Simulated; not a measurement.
**Two runs on KBr**

System: KBr (Fm-3m, 2 atoms in the cell).
Method of the first run: DFT, PBEsol, all-electron LAPW, no spin polarisation.

The structure derives from an entry of the Crystallography Open Database. Text and figures count atoms from 1; the logs count them from 0 in places.

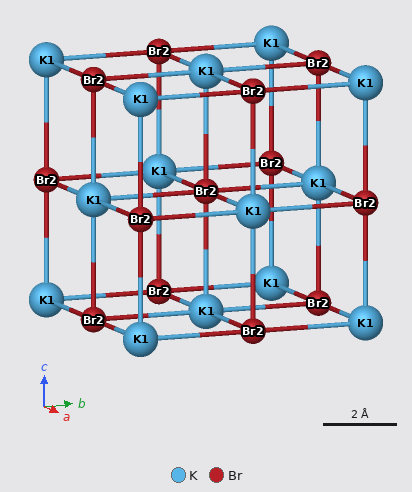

The structure as given in the input (ball-and-stick view of the cell 4 times as large as that of the calculation, set on its symmetry axes, seen slightly off an axis; atoms are numbered from 1 in the order of the input). Near neighbours in the crystal (not all of them lie inside the picture): K has 6 Br at 3.34 Å; Br has 6 K at 3.34 Å.

### Input file, the first run
```yaml
crystal:
  lattice:
    - [0.0, 3.3434260326, 3.3434260326]
    - [3.3434260326, 0.0, 3.3434260326]
    - [3.3434260326, 3.3434260326, 0.0]
  atoms:
    - { symbol: K, position: [0.0, 0.0, 0.0] }
    - { symbol: Br, position: [0.5, 0.5, 0.5] }
kpoints:
  mp_grid: { grid: [7, 7, 7] }
scf:
  occupations: { method: tetrahedron }
hamiltonian:
  xc: pbesol
  pseudopotentials: { kind: all_electron, lapw: { basis_error: 0.001 } }
output:
  forces: true
  stress: true
relax:
  f_tol: 0.005
  max_steps: 80
  cell: {}
```

Command:
```bash
dft run input.yaml --threads 1 --pin off --max-ram 2048MiB --backend cpu --events-out ev --progress --plain --runs-dir out
```

Hardware: 1 thread of Arm Neoverse V1, 24 GiB of memory available, shared host.

### Output, shortened to warnings, some set-up lines, iterations and results (the first run)
```
Warning: relax: with tetrahedron occupations the Hellmann–Feynman forces and the energy need not agree along the walk (scf.occupations.method in the input reference, under Limitations); prefer a smearing scheme for the relaxation and re-run the relaxed geometry with tetrahedron occupations for the final energies/DOS
Warning: output.forces, output.stress, relax.cell or npt_langevin: where a Kohn–Sham band that disperses or a degenerate level is filled in part under the method tetrahedron, the forces or the stress that this run publishes need not agree with its energy (scf.occupations.method in the input reference, under Limitations); prefer a smearing scheme for the forces or the stress
Basis set: ecut = 133.42298548013903 eV, 259 PW (Γ), exchange–correlation at level 2
Symmetry: 48 space group operations
k-points: 20 of 343
Initial density: superposition of atomic densities (chi_scale 0.1, normalization cell, long waves kept (reshape's long-wave potential 0.00 eV rms))
[...]
SCF iter   1: F=—  HF=-87244.962615 eV  |F-HF|=—  |Δ(HF+E_count)|=         —  Δρ=1.35e-2  dr2=3.71e-1  ethr=1.09e-3  ⟨swp⟩=2.0  Hψ=2683  notcnv=0
SCF iter   2: F=—  HF=-87244.798458 eV  |F-HF|=—  |Δ(HF+E_count)|=   1.64e-1  Δρ=3.13e-3  dr2=1.74e-2  ethr=5.12e-5  ⟨swp⟩=2.0  Hψ=2368  notcnv=0
SCF iter   3: F=—  HF=-87244.802669 eV  |F-HF|=—  |Δ(HF+E_count)|=   4.21e-3  Δρ=1.90e-3  dr2=6.96e-3  ethr=5.12e-5  ⟨swp⟩=3.0  Hψ=1458  notcnv=0
SCF iter   4: F=—  HF=-87244.807280 eV  |F-HF|=—  |Δ(HF+E_count)|=   4.61e-3  Δρ=3.12e-4  dr2=1.60e-4  ethr=2.05e-5  ⟨swp⟩=3.8  Hψ=1496  notcnv=0
SCF iter   5: F=—  HF=-87244.807544 eV  |F-HF|=—  |Δ(HF+E_count)|=   2.64e-4  Δρ=6.21e-5  dr2=5.53e-6  ethr=4.70e-7  ⟨swp⟩=4.0  Hψ=1565  notcnv=0
[... 22 lines ...]
relax step   4: F+E_penalty+E_count = -87244.81974545 eV  Δ(F+E_penalty+E_count) = -8.278e-5 eV  max|allowed force component| = 2.383e-31 eV/Å  Δτ_max = 0.0000 Å  P = -0.006 …
SCF iter   1: F=—  HF=-87244.819765 eV  |F-HF|=—  |Δ(HF+E_count)|=         —  Δρ=4.42e-6  dr2=3.68e-8  ethr=1.09e-10  ⟨swp⟩=4.8  Hψ=2301  notcnv=0
SCF iter   2: F=-87244.819746 eV  HF=-87244.819746 eV  |F-HF|=2.78e-9  |Δ(HF+E_count)|=   1.94e-5  Δρ=1.65e-6  dr2=4.97e-9  ethr=1.08e-10  ⟨swp⟩=3.9  Hψ=1649  notcnv=0  …
SCF 5 converged in 2 iterations: F = -87244.819746 eV  dr2 = 4.97e-9
relax step   5: F+E_penalty+E_count = -87244.81974587 eV  Δ(F+E_penalty+E_count) = -4.253e-7 eV  max|allowed force component| = 2.794e-31 eV/Å  Δτ_max = 0.0000 Å  P = -0.006 …
basis re-selected at this cell: Δ(F+E_penalty+E_count) = -4.253e-7 eV, ΔP = +0.000 GPa vs the last step (what re-selecting the basis moved, after the strain that the cell walked since its last selection, with what the two solves' SCF thresholds leave and, on support functions, any second-order …
SCF converged after 2 iterations
Stability not checked: this state was not tested for a lower state beside it, because cold or Methfessel-Paxton smearing, or corrected tetrahedra, fill the levels in a way that the test cannot read (fill_not_monotonic; see scf.lower_state_search)
Free energy (F): -87244.819746 eV
Harris-Foulkes:  -87244.819746 eV  (|F-HF|=2.78e-9)
Internal energy: -87244.819746 eV  (E = F + TS)
E sigma→0 (E₀):  -87244.819746 eV
Fermi energy:    2.223534 eV
--- Per-component energies (eV) ---
  E_band       = -2102.055950
  E_kinetic    = 89128.965485
  E_xc         = -3352.799902
  E_electrostatic = -173020.985329  (all electrons and nuclei)
  E_smearing   = -0.000000  (= −TS)
  E_closure    = 0.000000  (closes the sum)
  E_atoms      = -87238.396211  (free atoms, spherical and without spin; not in F)
  Σ components = -87244.819746   (vs F -87244.819746, Δ=0.00e0)
  Basis errors (estimates in eV, not in F): energy 4.6e-4 per atom: plane waves 4.4e-4 (2.4e-4 summed), levels above the bands 0.0e0, relativity 1.2e-8, radial functions 2.2e-5, core shells 4.6e-7; eigenvalues (radial functions only) 2.3e-6; not estimated: angular momenta, meshes, grids; target …
--- Forces (eV/Å), atoms counted from 1 ---
  atom   1  K     -0.00000000     0.00000000    -0.00000000
  atom   2  Br     0.00000000    -0.00000000     0.00000000
  max |Σ_I F_I| component: 2.96e-31 eV/Å
--- Stress (GPa, compression-positive) ---
       -0.005806      -0.000000      -0.000000
       -0.000000      -0.005806      -0.000000
       -0.000000      -0.000000      -0.005806
  P = ⅓ Tr σ = -0.0058 GPa (-0.058 kbar)
--- Relaxed structure (4 steps of the walk, 4 accepted, 1 SCFs on fresh bases) ---
  F+E_penalty+E_count = -87244.81974587 eV   max|allowed force component| = 2.794e-31 eV/Å   (the final SCF, on the basis selected at the relaxed cell)
  cell:  # Å, volume = 70.2818 Å³
    - [1.4012273090462876e-34, 3.275449662882687, 3.275449662882687]
    - [3.275449662882687, -4.585834829606031e-34, 3.275449662882687]
[...]
```

For the second run the input was changed thus:
```diff
-  occupations: { method: tetrahedron }
+  occupations: { method: fermi_dirac, width: 0.02 }
```

How does the second run compare with the first run?

The energy doesn't change within 0.01 meV per atom. The number of SCF iterations is the same.

### Output, shortened to warnings, some set-up lines, iterations and results (the second run)
```
Basis set: ecut = 133.42298548013903 eV, 259 PW (Γ), exchange–correlation at level 2
Symmetry: 48 space group operations
k-points: 20 of 343
Initial density: superposition of atomic densities (chi_scale 0.1, normalization cell, long waves kept (reshape's long-wave potential 0.00 eV rms))
[...]
SCF iter   1: F=—  HF=-87244.962615 eV  |F-HF|=—  |Δ(HF+E_count)|=         —  Δρ=1.35e-2  dr2=3.71e-1  ethr=1.09e-3  ⟨swp⟩=2.0  Hψ=2683  notcnv=0
SCF iter   2: F=—  HF=-87244.798458 eV  |F-HF|=—  |Δ(HF+E_count)|=   1.64e-1  Δρ=3.13e-3  dr2=1.74e-2  ethr=5.12e-5  ⟨swp⟩=2.0  Hψ=2315  notcnv=0
SCF iter   3: F=—  HF=-87244.802668 eV  |F-HF|=—  |Δ(HF+E_count)|=   4.21e-3  Δρ=1.90e-3  dr2=6.96e-3  ethr=5.12e-5  ⟨swp⟩=2.9  Hψ=1414  notcnv=0
SCF iter   4: F=—  HF=-87244.807280 eV  |F-HF|=—  |Δ(HF+E_count)|=   4.61e-3  Δρ=3.12e-4  dr2=1.60e-4  ethr=2.05e-5  ⟨swp⟩=2.9  Hψ=1439  notcnv=0
SCF iter   5: F=—  HF=-87244.807544 eV  |F-HF|=—  |Δ(HF+E_count)|=   2.64e-4  Δρ=6.22e-5  dr2=5.55e-6  ethr=4.70e-7  ⟨swp⟩=3.0  Hψ=1426  notcnv=0
[... 22 lines ...]
relax step   4: F+E_penalty+E_count = -87244.81974545 eV  Δ(F+E_penalty+E_count) = -8.279e-5 eV  max|allowed force component| = 1.274e-30 eV/Å  Δτ_max = 0.0000 Å  P = -0.006 …
SCF iter   1: F=—  HF=-87244.819765 eV  |F-HF|=—  |Δ(HF+E_count)|=         —  Δρ=4.42e-6  dr2=3.68e-8  ethr=1.08e-10  ⟨swp⟩=5.9  Hψ=2379  notcnv=0
SCF iter   2: F=-87244.819746 eV  HF=-87244.819746 eV  |F-HF|=2.76e-9  |Δ(HF+E_count)|=   1.94e-5  Δρ=1.65e-6  dr2=4.96e-9  ethr=1.08e-10  ⟨swp⟩=3.0  Hψ=1460  notcnv=0
SCF 5 converged in 2 iterations: F = -87244.819746 eV  dr2 = 4.96e-9
relax step   5: F+E_penalty+E_count = -87244.81974587 eV  Δ(F+E_penalty+E_count) = -4.253e-7 eV  max|allowed force component| = 1.902e-30 eV/Å  Δτ_max = 0.0000 Å  P = -0.006 …
basis re-selected at this cell: Δ(F+E_penalty+E_count) = -4.253e-7 eV, ΔP = +0.000 GPa vs the last step (what re-selecting the basis moved, after the strain that the cell walked since its last selection, with what the two solves' SCF thresholds leave and, on support functions, any second-order …
SCF converged after 2 iterations
Free energy (F): -87244.819746 eV
Harris-Foulkes:  -87244.819746 eV  (|F-HF|=2.76e-9)
Internal energy: -87244.819746 eV  (E = F + TS)
E sigma→0 (E₀):  -87244.819746 eV
Fermi energy:    4.405346 eV
--- Per-component energies (eV) ---
  E_band       = -2102.055933
  E_kinetic    = 89128.965480
  E_xc         = -3352.799902
  E_electrostatic = -173020.985324  (all electrons and nuclei)
  E_smearing   = -0.000000  (= −TS)
  E_closure    = 0.000000  (closes the sum)
  E_atoms      = -87238.396211  (free atoms, spherical and without spin; not in F)
  Σ components = -87244.819746   (vs F -87244.819746, Δ=0.00e0)
  Basis errors (estimates in eV, not in F): energy 4.6e-4 per atom: plane waves 4.4e-4 (2.4e-4 summed), levels above the bands 9.4e-119, relativity 1.2e-8, radial functions 2.2e-5, core shells 4.6e-7; eigenvalues (radial functions only) 2.3e-6; not estimated: angular momenta, meshes, grids; target …
--- Forces (eV/Å), atoms counted from 1 ---
  atom   1  K     -0.00000000     0.00000000    -0.00000000
  atom   2  Br     0.00000000     0.00000000     0.00000000
  max |Σ_I F_I| component: 3.56e-30 eV/Å
--- Stress (GPa, compression-positive) ---
       -0.005805      -0.000000      -0.000000
       -0.000000      -0.005805       0.000000
       -0.000000       0.000000      -0.005805
  P = ⅓ Tr σ = -0.0058 GPa (-0.058 kbar)
--- Relaxed structure (4 steps of the walk, 4 accepted, 1 SCFs on fresh bases) ---
  F+E_penalty+E_count = -87244.81974587 eV   max|allowed force component| = 1.902e-30 eV/Å   (the final SCF, on the basis selected at the relaxed cell)
  cell:  # Å, volume = 70.2818 Å³
    - [7.324597297287414e-35, 3.275449595159071, 3.275449595159071]
    - [3.2754495951590705, 3.917067250288485e-34, 3.275449595159071]
    - [3.2754495951590705, 3.275449595159071, 8.916901057567283e-35]
  atoms:
    - { symbol: K, position: [4.920297756817031e-35, -5.400326806263815e-35, -2.5201525095856325e-35] }
    - { symbol: Br, position: [0.4999999999999999, 0.5, 0.5] }
```

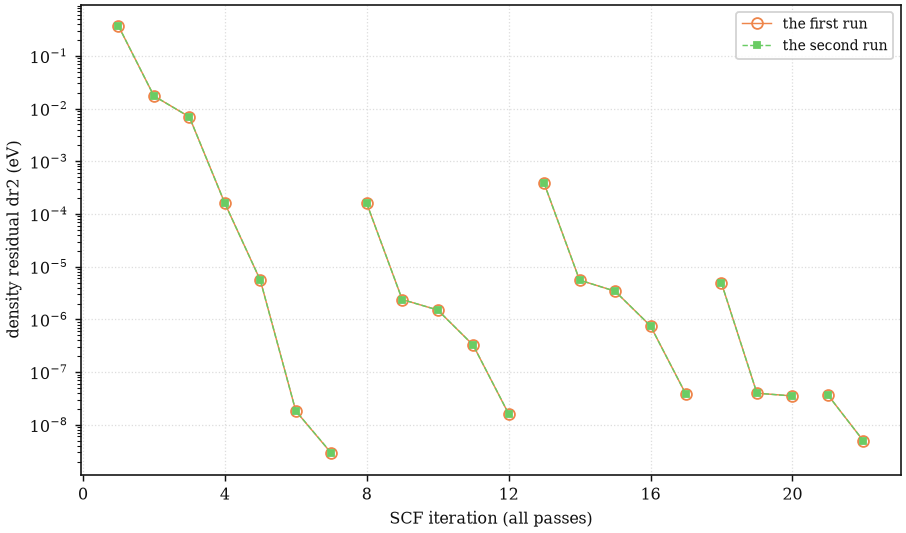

Convergence of the two runs: density residual dr2 against the SCF iteration. A break in a curve parts two SCF passes. The first run takes 22 iterations in all, and the second run takes 22.

### The two runs side by side

| quantity | the first run | the second run |
| --- | --- | --- |
| outcome | converged | converged |
| free energy per atom (eV) | −43622.4099 | −43622.4099 |
| gap on the mesh (eV) | 4.34 | – |
| pressure (GPa) | −0.01 | −0.01 |
| largest force (eV/Å) | 0.000 | 0.000 |
| SCF iterations | 22 | 22 |
| irreducible k-points | 20 | 20 |
| wall time (shared host) | 11 s | 10 s |
